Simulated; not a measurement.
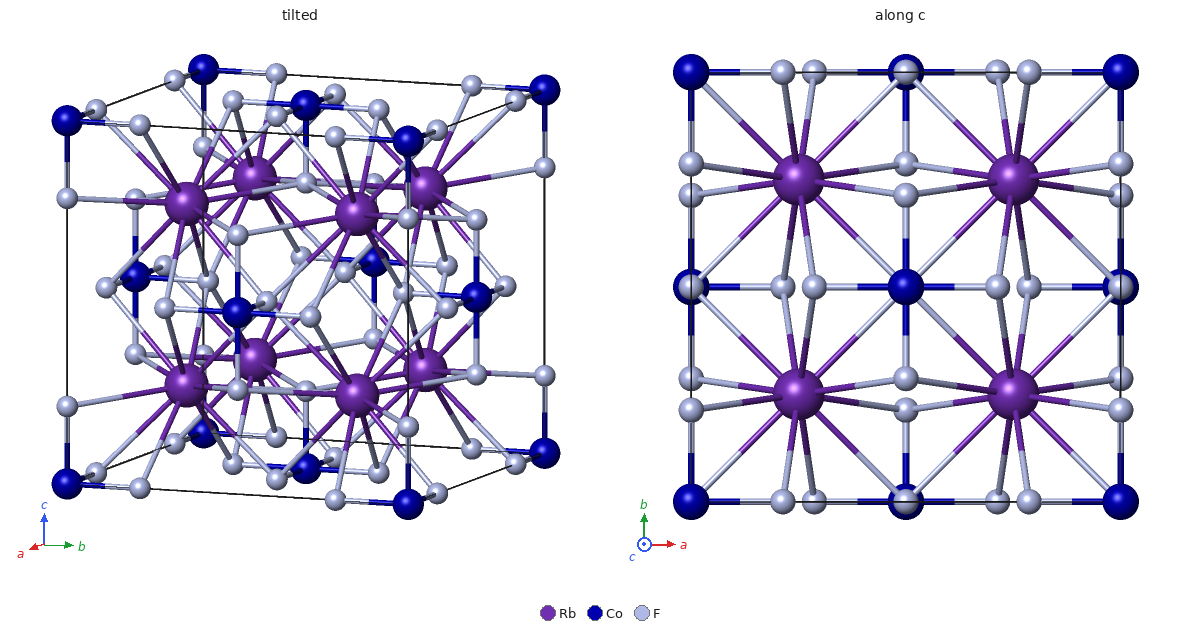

Shown here is a ball-and-stick view of the crystal, taken slightly off an axis and along the c axis. The conventional unit cell is drawn as a box.

The lattice constants are a = 8.496 Å, b = 8.496 Å, c = 8.496 Å, α = 90.00°, β = 90.00°, γ = 90.00°.

The bonds drawn are Co–F up to 2.28 Å, F–Rb up to 3.60 Å (cut-off distances).

The composition is Rb2CoF6.

Q: Identify the Bravais lattice.

A: Face-centred cubic.

Q: Describe the environment of the Rb atoms.

A: Twelve F at about 3.0 Å.

Q: What is the topology of the bonding, in broad terms?

A: With all bonds counted the structure is a three-dimensional framework. Leaving out the bonds to Rb, what remains is separate CoF6 groups.

Origin of the cell: a structure based on an entry of the Materials Project. What is shown is the relaxed result from the program, DFT PBE+U+D3(BJ), scalar-relativistic, plane waves, PAW.

Cost: the PBE+U+D3(BJ) cell relaxation behind this (9 atoms in its input) took 15 s of wall time on 2 threads of AMD EPYC 9B45 (Zen 5), with a peak memory of 0.78 GiB. The host was shared with other jobs. The program was a development build.
